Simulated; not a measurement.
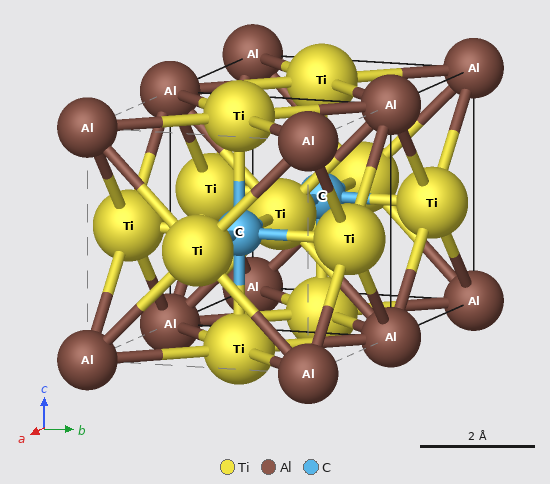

Drawn in the ball-and-stick manner and seen slightly off an axis. The structure is repeated 2×1×1 times; solid lines mark one conventional unit cell.

Describe the arrangement of the atoms.

The formula is Ti₃AlC. The atoms follow space group Pm-3m (No. 221); the Bravais lattice is primitive cubic. It belongs to the family called cubic antiperovskite. With Z = 1, the cell contains 3 Ti, 1 Al, 1 C. The coordination shell of Ti holds four Al and two C in a distorted octahedral arrangement (about 2.9 Å to Al, 2.1 Å to C). Al is coordinated by twelve Ti in a cuboctahedral arrangement at about 2.9 Å. About every C there are six Ti in an octahedral arrangement at about 2.1 Å. Some metal-metal contacts may not be counted. The bonds build a three-dimensional framework.

Its origin is a structure listed in the Materials Project. Earlier steps of the study may have refined or changed the cell and positions. It was run through an electronic-structure code as a DFT input.

Run time: the PBE single point behind this (5 atoms in its input) took 2.7 s of wall time on one thread of Intel Xeon 6975P-C (Granite Rapids), with a peak memory of 0.42 GiB. The host was shared, and the program was a development build.
